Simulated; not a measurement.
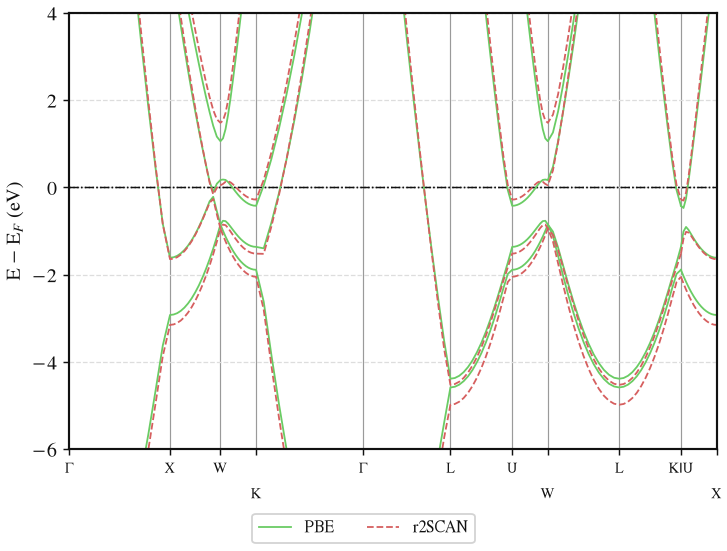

Band structures of fcc Al, space group Fm-3m, 1 atom in the primitive cell (cubic a = 4.050 Å), by two methods on the same cell. Each is counted from its own Fermi level.

Question: What changes from one method to the other?

Answer: Both give a metal. Levels within 1 eV of the Fermi level in either run differ by 0.09 eV on average and by 0.17 eV at most (between U and X). Filled levels 1 to 5 eV under it lie 0.17 eV higher on average in PBE than in r2SCAN.

Settings. PBE: JTH PAW, no spin polarisation, no spin-orbit coupling, 11×11×11 k mesh, 570 eV cutoff, Fermi-Dirac smearing of 0.05 eV. r2SCAN: built-in PAW, no spin polarisation, no spin-orbit coupling, 11×11×11 k mesh, 500 eV cutoff, Fermi-Dirac smearing of 0.05 eV.

Bands are joined in order of energy. The k mesh is thin for a metal, so its Fermi level is uncertain. r2SCAN: the PAW data sets were made with another functional.

Wall times: PBE band structure, 0.93 s on 2 threads of Arm Neoverse V1; r2SCAN band structure, 1.6 s on 2 threads of Intel Xeon Platinum 8259CL (Skylake/Cascade Lake). The times give a sense of scale, and aren't a controlled comparison. The hosts were shared, and the program was a development build.
